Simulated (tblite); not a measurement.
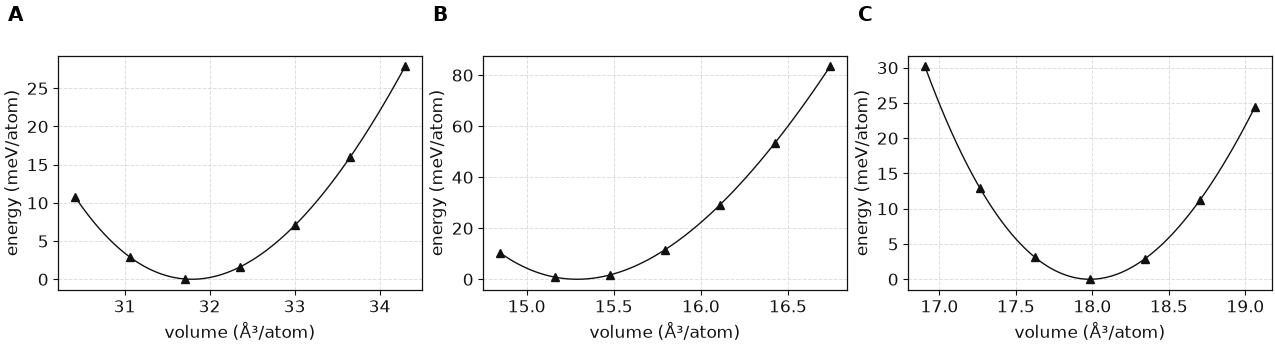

Each panel shows the energy against volume for one of these solids: HfTe₂, P-3m1 (No. 164); SiO₂, I4_1/amd (No. 141); TaRu, P4/mmm (No. 123).

How it was computed, with tblite 0.8.0: tight-binding or semiempirical theory, no spin polarisation; energies at scaled volumes of the given cell, shape and fractions fixed, counted from the fit's minimum, third-order Birch-Murnaghan fit. Level: GFN1-xTB.

> Which panel belongs to which solid?

A is HfTe₂ (energy from 0.04 meV/atom to 27.87 meV/atom, V0 31.79 Å³/atom, B0 53 GPa); B is TaRu (energy from 0.80 meV/atom to 83.45 meV/atom, V0 15.29 Å³/atom, B0 241 GPa); C is SiO₂ (energy from 0.00 meV/atom to 30.19 meV/atom, V0 17.98 Å³/atom, B0 134 GPa).

For HfTe₂, limits of the calculation: gamma point supercell; shape and atomic fractions are frozen while scaling, which makes layered, chain and framework solids too stiff.

For SiO₂, limits of the calculation: gamma point supercell; shape and atomic fractions are frozen while scaling, which makes layered, chain and framework solids too stiff.

For TaRu, limits of the calculation: gamma point supercell; shape and atomic fractions are frozen while scaling, which makes layered, chain and framework solids too stiff.

Time and hardware: 17 timed runs behind this needed 3.7 to 47 s of wall time each (median 6.5 s), on one thread of Arm Neoverse V2 or Intel Xeon 6975P-C (Granite Rapids). The hosts were shared with other jobs, which can slow a run.
